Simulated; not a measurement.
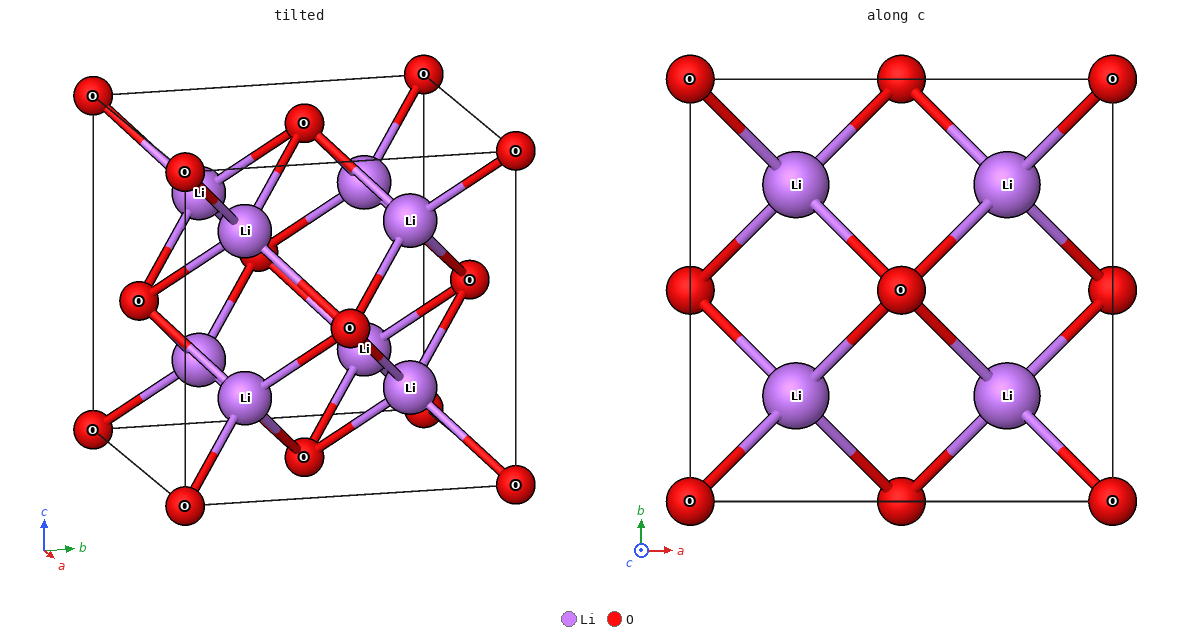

The figure gives a ball-and-stick picture of the atoms, viewed slightly off an axis and along the c axis. Thin lines show the conventional unit cell, with boundary atoms drawn in all their periodic places.

Li2O, antifluorite, space group Fm-3m (No. 225), a = 4.573 Å, b = 4.573 Å, c = 4.573 Å, α = 90.00°, β = 90.00°, γ = 90.00°. It derives from a structure based on an entry of the Crystallography Open Database. Earlier steps of the study may have refined or changed the cell and positions. The program was used for an electronic-structure calculation on it.

This one geometry was computed with an electronic-structure code (DFT, plane waves, PAW) at three levels of theory: HSE06, r2SCAN and PBE. It was relaxed beforehand with r2SCAN.

Which level gives the highest pressure at this volume, and what does that say about its equilibrium volume?

Highest: PBE (3.0 GPa), which points to the largest equilibrium volume. Lowest, with the smallest volume: HSE06 (-0.3 GPa) and r2SCAN (0.0 GPa). Levels within 0.5 GPa of each other can't be told apart.

How does the band gap change with the level of theory?

PBE: a gap of 5.05 eV, indirect; r2SCAN: a gap of 5.77 eV, indirect; HSE06: a gap of 6.65 eV, indirect.

Collect the results in a table.

| level | cutoff (eV) | k-mesh of the run's cell | gap (eV) | pressure (GPa) |
| --- | --- | --- | --- | --- |
| HSE06 | 420 | 6×6×6 | 6.65 | -0.3 |
| r2SCAN | 500 | 10×10×10 | 5.77 | 0.0 |
| PBE | 420 | 10×10×10 | 5.05 | 3.0 |

Gaps are taken on the k-mesh, the band path or extra points of each run.

Wall times with 3 atoms in the input: PBE single point, 0.47 s; r2SCAN single point, 0.83 s; HSE06 single point, 9.3 s. They ran on 4 threads of Arm Neoverse V1. Launch command: `dft run input.yaml --threads 4 --pin off --max-ram 4608MiB --backend cpu --events-out ev --progress --plain --runs-dir out`. The times give a sense of scale, and aren't a controlled comparison. The hosts were shared with other jobs. The program was a development build.
